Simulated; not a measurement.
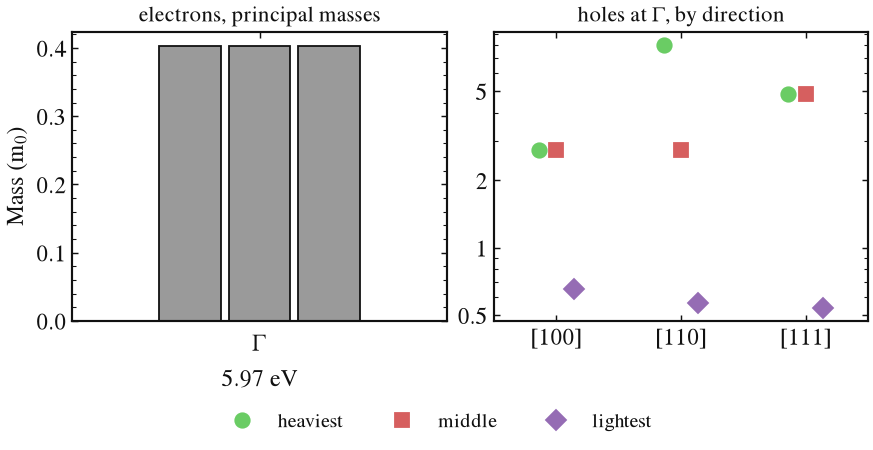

Effective masses at the band extrema of rocksalt NaCl, space group Fm-3m (No. 225), 2 atoms in the primitive cell, in a cell relaxed beforehand (cubic a = 5.608 Å), in units of the free-electron mass, from finite differences of the levels. Left, the three principal masses of each conduction valley, with its energy above the valence top; right, the masses of the bands that meet at the valence top.

Method: r2SCAN, built-in PAW set, no spin polarisation, no spin-orbit coupling, 8×8×8 k mesh, 500 eV cutoff.

What are the masses of the lowest valley?

Answer. It lies at Γ, 5.97 eV above the valence top, and is isotropic with m* = 0.403.

How do the hole masses depend on direction?

Answer. Along [100] 2.72, 2.72 and 0.654; along [110] 8, 2.72 and 0.564; along [111] 4.86, 4.86 and 0.54.

The PAW data sets were made with another functional. LDA, GGA and most meta-GGA functionals understate gaps. Without spin-orbit coupling the bands that meet at the top aren't the heavy and light holes of experiment. An understated gap makes light masses too light.

A run of the calculation behind this (2 atoms in its input) took 3 s (wall time) on one thread of Intel Xeon Platinum 8375C (Ice Lake), with a peak memory of 0.39 GiB. Command: `dft run input.yaml --threads 1 --pin off --max-ram 3072MiB --backend cpu --events-out ev --progress --plain --runs-dir out`. The host was shared, and the program was a development build.
